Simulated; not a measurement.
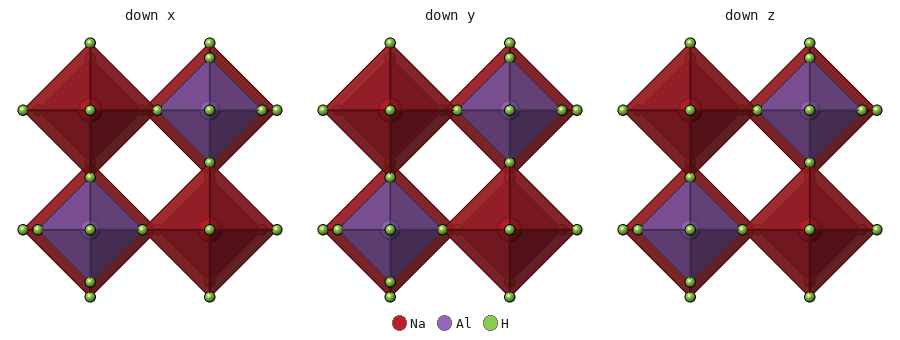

Blocks of 2 × 2 × 2 octahedra, seen down the three pseudocubic axes x, y and z (centre-to-centre directions). The cavity atoms are not drawn.

K₂NaAlH₆. Coordinates: coordinates from a relaxation with DFT PBE, scalar-relativistic, plane waves, PAW.

> Which atoms centre the octahedra, which link them, and which fill the cavities?

Na and Al at the centres, H at the shared corners, K in the cavities: a perovskite-type framework of corner-sharing octahedra.

> How are the octahedra tilted about each axis, and what is the Glazer symbol?

The octahedra are not tilted (under 0.5° about every axis): a⁰a⁰a⁰.

> What are the Na–H–Al angles?

Along x: 180.0°; along y: 180.0°; along z: 180.0°.

> How are Na and Al ordered over the octahedra?

Na and Al are ordered in the rock-salt pattern: every octahedron is linked to six of the other kind.

> Which space group does the whole structure have?

Fm-3m (No. 225).

The PBE cell relaxation behind this (10 atoms in its input) took 9.5 s of wall time on 2 threads of Arm Neoverse V1, with a peak memory of 0.41 GiB. The host was shared with other jobs. The program was a development build.
